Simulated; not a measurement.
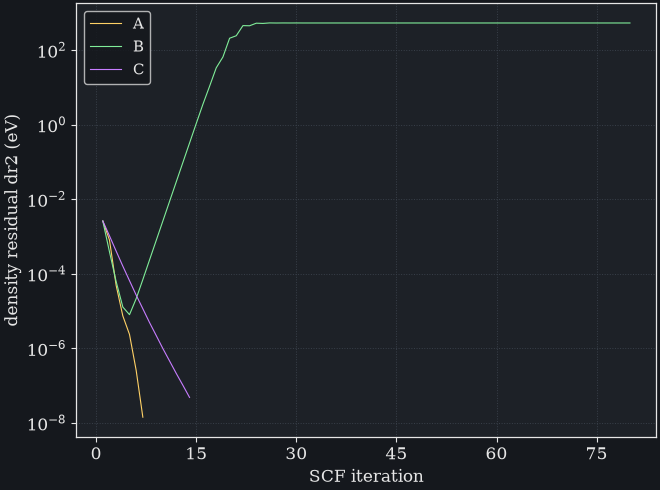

The same cell was run with different SCF settings; each curve is one run.
System: CuO (Cc, 4 atoms in the cell).
Method: DFT, PBE, PAW, plane waves, scalar-relativistic; cutoff 420 eV, 8×8×4 k-mesh, Fermi–Dirac smearing of 0.03 eV.
All start from atomic densities corrected by a trained network.

A: default SCF settings
B: linear mixing, beta 0.5, no preconditioner
C: linear mixing, beta 0.3, no preconditioner

How did each run end?

Answer. Run A converged in 7 iterations. Run C converged in 14 iterations. Run B stopped unconverged after 80 (the residual grew by about 5 orders of magnitude and ended in a two-step oscillation of the energy, not drawn).

Which is quickest by iteration count?

Answer. Run A (default SCF settings), with 7 against 14 for the next.

The converged runs agree in energy within 1 meV per atom.

Time and hardware: 3 timed runs behind this (inputs of 4 atoms; 1 unconverged or failed) lasted 3 to 96 s of wall time each, on 2 threads of Arm Neoverse V2. The hosts were shared, and the program was a development build.
